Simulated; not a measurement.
# Single-point calculation, with input and output: Cu

- system: Cu (I4/mmm, 2 atoms in the cell)
- method: DFT PBEsol, scalar-relativistic, plane waves, PAW, no spin polarisation

The structure derives from a Materials Project entry. It belongs to a series of runs on one base structure; here: equal strain along all axes, cell held, atoms relaxed: +2.0 %. Figures and captions count atoms from 1; the log counts them from 0 in places.

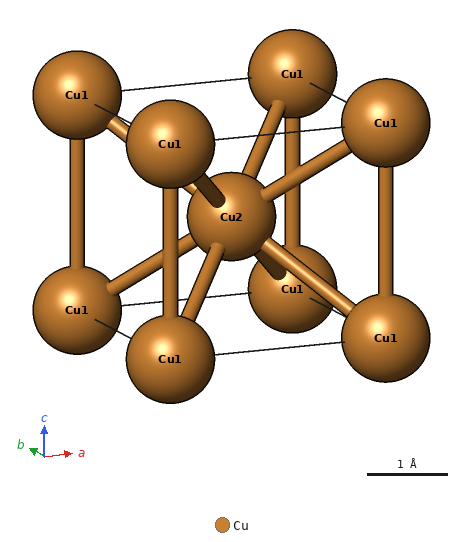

The structure (ball-and-stick view of the cell of the calculation, seen slightly off an axis; atoms are numbered from 1 in the order of the input). An atom can appear more than once, as a periodic image.

Key numbers:

```tsv
quantity	value
outcome	converged
space group (tolerance 0.01 Å)	I4/mmm (139)
electrons treated	38
free energy	−13177.4323 eV
Fermi energy	16.139 eV
gap on the k-point mesh	none (metallic)
pressure	−8.48 GPa
largest force (length of the vector)	under 0.001 eV/Å
hardware	1 thread of AMD EPYC (Zen 3), 189 GiB of memory available, shared host
wall time	35 s
peak memory	0.53 GiB
```

Remarks:

The cell is under a tension of 8.5 GPa at this level, so it is not at its volume of zero pressure.

Input file:
```yaml
crystal:
  lattice:
    - [2.9479871186, 0.0, 0.0]
    - [0.0, 2.9479871186, 0.0]
    - [0.0, 0.0, 2.7744147012]
  atoms:
    - { symbol: Cu, position: [0.0, 0.0, 0.0] }
    - { symbol: Cu, position: [0.5, 0.5, 0.5] }
basis:
  ecutwfc: 420
kpoints:
  mp_grid: { grid: [18, 18, 20] }
hamiltonian:
  xc: pbesol
scf:
  occupations: { method: gaussian, width: 0.1 }
output:
  forces: true
  stress: true
  eigenvalues: true
  write_density: true
  write_potential: true
  elf: true
  volumetric_format: npy
```

Launch command:
```bash
dft run input.yaml --threads 1 --pin off --max-ram 2560MiB --backend cpu --events-out ev --progress --plain --runs-dir out
```

What the program printed:
```
Engine: dft, x86_64-unknown-linux-gnu
Pseudopotentials: kind: paw
Pseudopotential: Cu, paw, valence charge 19, recommended cutoff 420 eV (normal), Cu.paw
Functional definition: PBEsol
  exchange = pbesol_x
  correlation = pbesol_c
Crystal: 2 atoms, lattice volume = 24.111 Å³
Basis set: ecut = 420 eV, 461 PW (Γ), exchange–correlation on 40×40×40 points (8 copies of the dense FFT grid, shifted against one another)
Bands: 23, of which v1, the nominal top of the filled ones, is band 19 counted from 1 (18 counted from 0)
Symmetry: 32 space group operations
Space group: I4/mmm (ITA 139), of the structure as read, at distance tolerance 2.9e-5 Å
k-points: 605 of 6480
Non-local potential: Cu, projectors of the file, l = 0: 3, l = 1: 2, l = 2: 3, l = 3: 1
PAW form: soft (Blöchl's): semilocal exchange-correlation on the pseudo side does not see the compensation charge
PAW frozen core: Cu, regenerated for the run's functional, and the local potential with it (the file was generated under x = pbe(κ = 0.804, μ = 0.2195149727645171), c = pbe(β = 0.06672455060314922))
PAW one-centre angular grid: Cu, 590 points (default); XC on 64 Gauss nodes
Initial density: superposition of atomic densities (neutral atoms: chi_scale 0, normalization atom), corrected by the library's trained network
Initial wavefunctions: pseudopotential atomic-orbital guess
Functional: x = pbesol(κ = 0.804, μ = 0.12345679012345678), c = pbesol(β = 0.046)
SCF iter   1: F=—  HF=-13177.445332 eV  |F-HF|=—  |Δ(HF+E_count)|=         —  Δρ=2.13e-2  dr2=5.77e-2  ethr=1.77e-3  ⟨swp⟩=5.1  Hψ=51375  notcnv=0
preconditioner: auto → none  [metal: Δε(μ)=0.024 eV  Ē_g=10.369 eV  σ=0.100 eV  W_gap=0.13  n_scr=6 (ndim 8)  ℏωp=35.5 eV  f_vac=0.000  D(μ)=0.59/eV (n_scr^D=0)  sad-step TF]
SCF iter   2: F=—  HF=-13177.433189 eV  |F-HF|=—  |Δ(HF+E_count)|=   1.21e-2  Δρ=5.34e-3  dr2=4.06e-3  ethr=1.52e-4  ⟨swp⟩=2.5  Hψ=26216  notcnv=0  defer=88
SCF iter   3: F=—  HF=-13177.432433 eV  |F-HF|=—  |Δ(HF+E_count)|=   7.56e-4  Δρ=1.33e-3  dr2=2.59e-4  ethr=1.07e-5  ⟨swp⟩=1.1  Hψ=13899  notcnv=0  defer=88
SCF iter   4: F=—  HF=-13177.432338 eV  |F-HF|=—  |Δ(HF+E_count)|=   9.45e-5  Δρ=5.85e-5  dr2=2.17e-7  ethr=6.81e-7  ⟨swp⟩=2.4  Hψ=20086  notcnv=0  defer=88
SCF iter   5: F=—  HF=-13177.432323 eV  |F-HF|=—  |Δ(HF+E_count)|=   1.45e-5  Δρ=9.26e-6  dr2=8.25e-9  ethr=5.70e-10  ⟨swp⟩=2.0  Hψ=22392  notcnv=0  defer=88
SCF iter   6: F=-13177.432323 eV  HF=-13177.432323 eV  |F-HF|=1.82e-12  |Δ(HF+E_count)|=   1.28e-8  Δρ=1.59e-7  dr2=3.37e-12  ethr=2.17e-11  ⟨swp⟩=4.9  Hψ=77823  notcnv=0
SCF 1 converged in 6 iterations: F = -13177.432323 eV  dr2 = 3.37e-12
  greatest PAW one-centre occupation: 1.000 electrons in one spin orbital (limit 2), on the Cu atom at site 1 (counted from 0), in its partial waves of l = 0
```

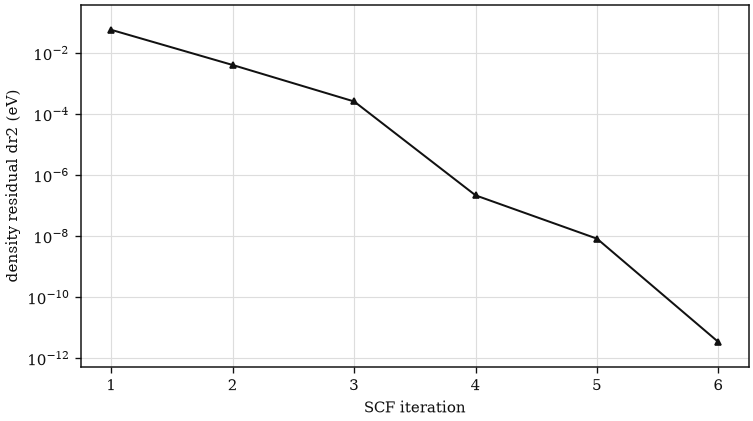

Convergence of the self-consistent field: density residual dr2 against the SCF iteration. The residual falls at every step.

```
SCF converged after 6 iterations
Free energy (F): -13177.432323 eV
Harris-Foulkes:  -13177.432323 eV  (|F-HF|=1.82e-12)
Internal energy: -13177.429356 eV  (E = F + TS)
E sigma→0 (E₀):  -13177.430840 eV
Entropy (-TS):   -0.002968 eV (-1.484 meV/atom)
Fermi energy:    16.138925 eV
--- Per-component energies (eV) ---
  E_band       = -736.951315
  E_kinetic    = 599.611163
  E_local      = -8175.280490  (includes V_loc(G=0)·N_el)
  E_nonlocal   = 783.907936
  E_hartree    = 3592.639478
  E_xc         = -177.540315
  E_vxc        = -230.095982  (∫ρ·V_xc dr)
  E_paw        = -3253.477830  (= ΣΔE_a)
  E_vpaw       = -900.373561  (= ΣTr[D̂ρ^β])
  E_aug_tail   = 0.000545  (compensation charges beyond the density's cutoff)
  E_ewald      = -6547.702246
  E_core_change = 0.412404  (= ΣΔE_core)
  E_smearing   = -0.002968  (= −TS)
  E_closure    = -0.000000  (closes the sum)
  Σ components = -13177.432323   (vs F -13177.432323, Δ=0.00e0)
--- Forces (eV/Å), atoms counted from 1 ---
  atom   1  Cu     0.00000000     0.00000000     0.00000000
  atom   2  Cu     0.00000000     0.00000000    -0.00000000
  max |Σ_I F_I| component: 1.64e-29 eV/Å
--- Stress (GPa, compression-positive) ---
       -8.350492       0.000000       0.000000
        0.000000      -8.350492       0.000000
        0.000000       0.000000      -8.730560
  P = ⅓ Tr σ = -8.4772 GPa (-84.772 kbar)
--- Band table (eV; the first three rows and the last of 605) ---
  k-point 0: bands = ["-96.0594", "-96.0347", "-53.6057", "-53.6057", "-53.5994", "-53.5291", "-53.5230", "-53.5230", "6.8627", "11.6093", "11.6602", "12.9796", "13.2180", "13.2180", "13.9883", "14.2430", "14.6594", "14.6594", "14.7196", "23.4268", "23.4268", "25.7131", "29.0116"]
  k-point 1: bands = ["-96.0592", "-96.0349", "-53.6052", "-53.6052", "-53.5995", "-53.5300", "-53.5234", "-53.5234", "6.9144", "11.6271", "11.6765", "12.9904", "13.2145", "13.2145", "13.9989", "14.2291", "14.6279", "14.6279", "14.7092", "23.5143", "23.5143", "25.1918", "29.0356"]
  k-point 2: bands = ["-96.0587", "-96.0352", "-53.6035", "-53.6035", "-53.5997", "-53.5329", "-53.5249", "-53.5249", "7.0690", "11.6798", "11.7231", "13.0228", "13.2050", "13.2050", "14.0302", "14.1875", "14.5381", "14.5381", "14.6781", "23.7720", "23.7720", "24.0159", "29.1084"]
  k-point 604: bands = ["-96.0447", "-96.0447", "-53.5839", "-53.5839", "-53.5717", "-53.5717", "-53.5717", "-53.5717", "12.4306", "12.4306", "12.4306", "12.4306", "12.5437", "12.5437", "14.2080", "14.2080", "14.3155", "14.3155", "22.2624", "22.2624", "22.6856", "22.6856", "22.6856"]
```

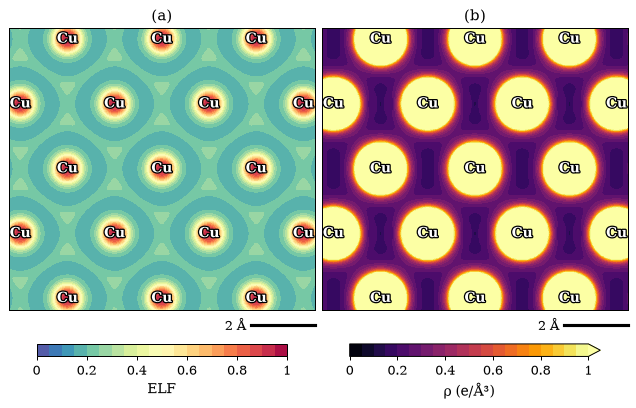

(a) ELF; (b) valence charge density (pseudo) on the (101̄) plane of the conventional cell. The section cuts through Cu sites. Cu–Cu (2.50 Å): ρ is about 0.28 e/Å³ halfway; the ELF is about 0.20 at the midpoint (no localised pair between them). Away from the nuclei the density in this plane falls to 0.14 e/Å³ at its lowest. The strong features right at Cu lie inside the PAW spheres (semicore, d or f shells) and say nothing about bonding. The fields are those of the smooth PAW valence density.

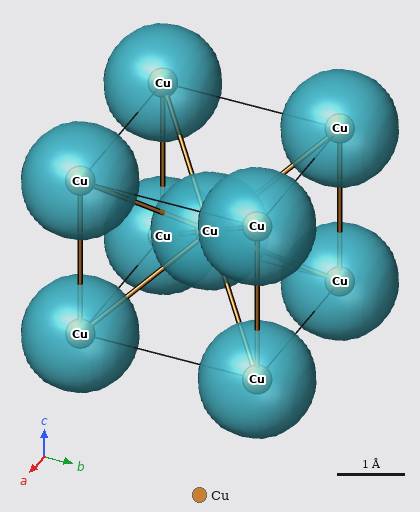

Isosurface of the valence charge density (pseudo) at 0.6 e/Å³ (cyan), seen at an oblique angle. Sticks mark near contacts. The outline is the cell set on symmetry axes. At this value the density breaks into separate islands; it holds about 85 % of the electrons treated as valence (semicore included). It is pinched off along the Cu–Cu (2.50 Å) and Cu–Cu (2.77 Å) contacts. On the grid the lowest density along these lines, outside the cores, is 0.28 e/Å³ (Cu–Cu, 2.50 Å) and 0.21 e/Å³ (Cu–Cu, 2.77 Å).
